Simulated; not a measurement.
System: GaAs, space group P6_3mc (No. 186).

Structure:
```
CELL_PARAMETERS angstrom
3.98883 0.00000 0.00000
-1.99441 3.45442 0.00000
0.00000 0.00000 6.57976
ATOMIC_POSITIONS crystal
Ga 0.33333 0.66667 0.00012
Ga 0.66667 0.33333 0.50012
As 0.33333 0.66667 0.37388
As 0.66667 0.33333 0.87388
```

How it was computed, with an electronic-structure code: proper piezoelectric stress tensor of an insulator from Berry phases at small strains, Voigt columns xx yy zz yz xz xy, Cartesian axes of the cell vectors; plane waves with PAW datasets, Γ-centred k mesh. Level: PBE, no spin polarisation.

wave cutoff 420 eV; k mesh 12×12×6; occupations fixed; pressure 3 GPa; ions relaxed; strain amplitude 0.002.

What does the calculation give for the piezoelectric tensor e in Voigt notation?

The largest component is e33 = −0.263 C/m². Five components exceed 1 % of the largest: e15 = 0.063, e24 = 0.063, e31 = 0.055, e32 = 0.055, e33 = −0.263 C/m².

|  | xx | yy | zz | yz | xz | xy |
| --- | --- | --- | --- | --- | --- | --- |
| x | 0.000 | 0.000 | 0.000 | 0.000 | 0.063 | 0.000 |
| y | 0.000 | 0.000 | 0.000 | 0.063 | 0.000 | 0.000 |
| z | 0.055 | 0.055 | −0.263 | 0.000 | 0.000 | 0.000 |

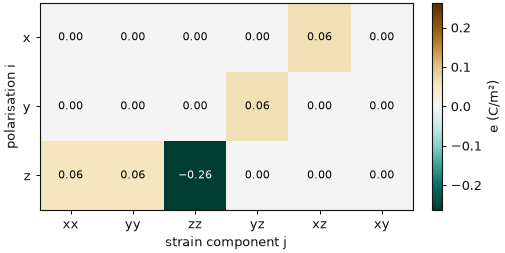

Limits of the calculation: a crossing between the sampled k points may be missed.

The PBE elastic-constant run behind this (4 atoms in its input) took 7.3 min of wall time on one thread of AMD EPYC 9R45 (Zen 5), with a peak memory of 1.3 GiB. Command: `dft run input.yaml --threads 1 --pin off --max-ram 3072MiB --backend cpu --events-out ev --progress --plain --runs-dir out`. The host was shared, and the program was a development build.
